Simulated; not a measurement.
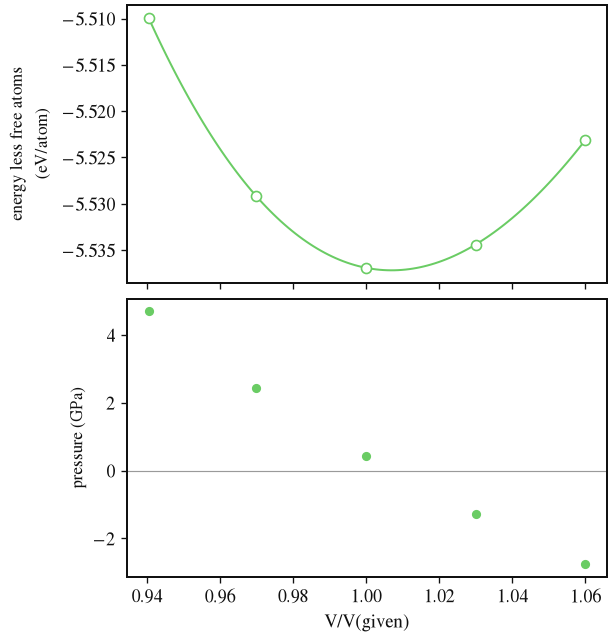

Plotted: energy less free atoms and pressure against V/V(given) for YSb, space group Fm-3m (No. 225).

Cell as given: a = 4.377 Å, b = 4.377 Å, c = 4.377 Å, α = 60.00°, β = 60.00°, γ = 60.00°; 2 atoms.

Calculation: periodic Kohn-Sham DFT of a crystal at fixed atoms, scaled to the stated factor times the given cell; pressure positive in compression, energy less spherical unpolarised free atoms. Level: PBE.

method all-electron LAPW; relativity scalar; k mesh 10×10×10; occupations Fermi–Dirac; smearing width 0.03 eV; basis error target 0.5 (meV/atom); nucleus Gaussian.

V(given) is 29.65 Å³/atom.

Tabulate the plotted points.

| V/V(given) | energy less free atoms (eV/atom) | pressure (GPa) |
| --- | --- | --- |
| 0.941 | −5.5099 | 4.690 |
| 0.970 | −5.5292 | 2.419 |
| 1.000 | −5.5369 | 0.428 |
| 1.030 | −5.5344 | −1.284 |
| 1.060 | −5.5231 | −2.757 |

Caveats: no spin-orbit coupling on heavy atoms.

Timing: 5 timed runs behind this (inputs of 2 atoms) needed 12 to 24 s of wall time each (median 15 s), on one thread (processor not recorded). The program was a development build.
